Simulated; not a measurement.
**PtSe2: density, localisation and related maps**

The calculation's input:

```
crystal:
  lattice:
    - [3.7717024303, 0.0, 0.0]
    - [-1.8858512152, 3.2663901202, 0.0]
    - [0.0, 0.0, 9.6436527086]
  atoms:
    - { symbol: Pt, position: [0.0, 0.0, 0.0] }
    - { symbol: Pt, position: [0.0, 0.0, 0.5] }
    - { symbol: Se, position: [0.3792555883, 0.7585111766, 0.132771875] }
    - { symbol: Se, position: [0.3792555883, 0.7585111766, 0.632771875] }
    - { symbol: Se, position: [0.6207444117, 0.2414888234, 0.367228125] }
    - { symbol: Se, position: [0.6207444117, 0.2414888234, 0.867228125] }
basis:
  ecutwfc: 420
kpoints:
  mp_grid: { grid: [12, 12, 6] }
hamiltonian:
  xc: pbe
  dispersion: d3bj
scf:
  occupations: { method: gaussian, width: 0.15 }
output:
  forces: true
  stress: true
  eigenvalues: true
  write_density: true
  write_potential: true
  elf: true
  volumetric_format: npy
```

Run with:

```sh
dft run input.yaml --threads 2 --pin off --max-ram 5120MiB --backend cpu --events-out ev --progress --plain --runs-dir out
```

Space group C2/m; not relaxed (largest force 1.8 eV/Å); computed pressure about 6 GPa in this cell.

Level of theory: DFT PBE+D3(BJ), scalar-relativistic, plane waves, PAW.

In a PAW calculation such maps are meaningful between the atoms, not at the nuclei.

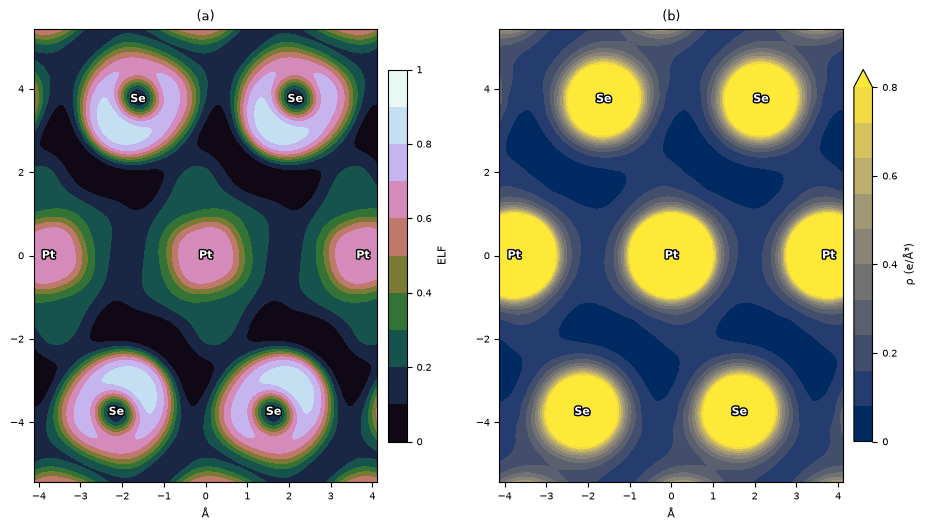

Figure 1. (a) electron localisation function; (b) valence electron density on the (101) plane of the calculation cell.

Question: Interpret the plot.

Answer: The section cuts through Pt and Se sites. Between the atoms the lowest density in this plane is 0.04 e/Å³. The features right at Pt lie inside the PAW spheres, where the map follows smoothed inner orbitals and isn't to be read closely.

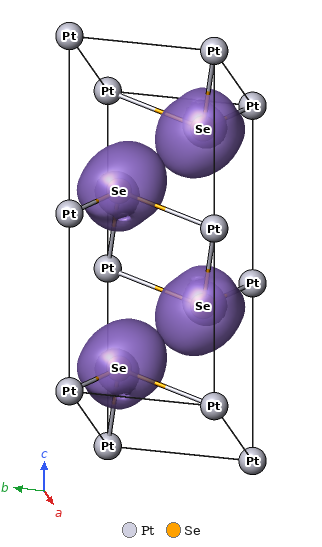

Figure 2. Isosurface of the ELF at 0.65 (purple), seen at an oblique angle. Only the valence region is drawn (cores and ρ < 0.01 e/Å³ removed). Sticks mark near contacts.

Question: Describe the localisation domains.

Answer: At this value the surface marks out four regions wrapped around Se (the valence shell of each), counted in one cell of 6 atoms. Regions shared between cells count once. Along the contacts the grid gives the following. Pt–Se (2.41 Å): the ELF is about 0.45 at the midpoint. Se–Se (2.76 Å): the ELF is about 0.45 at the midpoint.

Question: Does the calculation make it a metal, or give it a gap?

Answer: It has no gap at the Fermi level in this calculation; for some compounds with open d or f shells that is a failure of the functional, or of the magnetic order tried, and not a property.

Time and hardware: the PBE+D3(BJ) single point behind this (6 atoms in its input) took 83 s of wall time on 2 threads of Intel Xeon Platinum 8259CL (Skylake/Cascade Lake), with a peak memory of 1.3 GiB. The host was shared, so the time is rough. The program was a development build.
